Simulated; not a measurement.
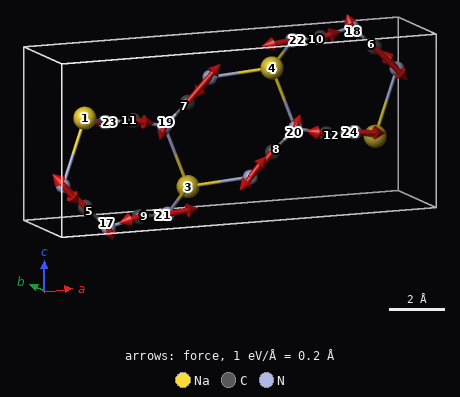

Starting geometry of crystalline NaC₂N₃ (set up in Pnma) with the computed forces as red arrows. Style: ball-and-stick. Shown: the cell of the calculation, slightly off an axis.

Theory: DFT, PBE, plane-wave PAW, default files, scalar-relativistic.

Input
```yaml
crystal:
  lattice:
    - [14.951, 0.0, 0.0]
    - [0.0, 3.605, 0.0]
    - [0.0, 0.0, 6.5015]
  atoms:
    - { symbol: Na, position: [0.0867, 0.25, 0.648] }
    - { symbol: Na, position: [0.9133, 0.75, 0.352] }
    - { symbol: Na, position: [0.4133, 0.75, 0.148] }
    - { symbol: Na, position: [0.5867, 0.25, 0.852] }
    - { symbol: C, position: [0.0883, 0.25, 0.134] }
    - { symbol: C, position: [0.9117, 0.75, 0.866] }
    - { symbol: C, position: [0.4117, 0.75, 0.634] }
    - { symbol: C, position: [0.5883, 0.25, 0.366] }
    - { symbol: C, position: [0.2323, 0.25, 0.054] }
    - { symbol: C, position: [0.7677, 0.75, 0.946] }
    - { symbol: C, position: [0.2677, 0.75, 0.554] }
    - { symbol: C, position: [0.7323, 0.25, 0.446] }
    - { symbol: "N", position: [0.0286, 0.25, 0.268] }
    - { symbol: "N", position: [0.9714, 0.75, 0.732] }
    - { symbol: "N", position: [0.4714, 0.75, 0.768] }
    - { symbol: "N", position: [0.5286, 0.25, 0.232] }
    - { symbol: "N", position: [0.1493, 0.25, 0.007] }
    - { symbol: "N", position: [0.8507, 0.75, 0.993] }
    - { symbol: "N", position: [0.3507, 0.75, 0.507] }
    - { symbol: "N", position: [0.6493, 0.25, 0.493] }
    - { symbol: "N", position: [0.3076, 0.25, 0.057] }
    - { symbol: "N", position: [0.6924, 0.75, 0.943] }
    - { symbol: "N", position: [0.1924, 0.75, 0.557] }
    - { symbol: "N", position: [0.8076, 0.25, 0.443] }
kpoints:
  mp_grid: { grid: [2, 8, 5] }
scf:
  occupations: { method: fermi_dirac, width: 0.02 }
hamiltonian:
  xc: pbe
  pseudopotentials: { kind: paw }
output:
  forces: true
  stress: true
  populations: true
  efg:
    quadrupole_moments_barn: { Na: 0.104, "N": 0.02044 }
    contact_densities: true
relax:
  f_tol: 0.02
  max_steps: 60
```

Run as
```bash
dft run input.yaml --threads 1 --pin off --max-ram 3072MiB --backend cpu --events-out ev --progress --plain --runs-dir out
```

What follows when this structure is relaxed?

It isn't relaxed: the largest force vector, on C atoms, is 9.43 eV/Å. The final displacements follow the starting forces only in part (cosine between the two patterns 0.33). Over 6 geometry steps the energy falls by 96.0 meV per atom. Largest force component: 6.7 eV/Å at the start, 0.01 eV/Å at the end. The largest moves, 0.17 Å, are those of C5, C6, C7 and C8. C7 goes along [1 0 3]. By element the largest moves are C 0.17 Å, N 0.12 Å, Na 0.08 Å. The lattice vectors keep their values. Near-neighbour distances that change, for instance: C5–N13 1.247 → 1.180 Å, C5–N17 1.230 → 1.295 Å, Na1–N17 2.515 → 2.572 Å, Na1–N13 2.619 → 2.563 Å. Among the angles between lasting bonds that change: Na4–N20–C12 125.7° → 117.8°, Na4–N20–C8 110.3° → 117.8°, Na4–N16–C8 114.9° → 107.5°. The space group stays Pnma (No. 62).

Run time: the run behind this (24 atoms in its input) took 4 min of wall time on one thread (processor not recorded). The program was a development build.
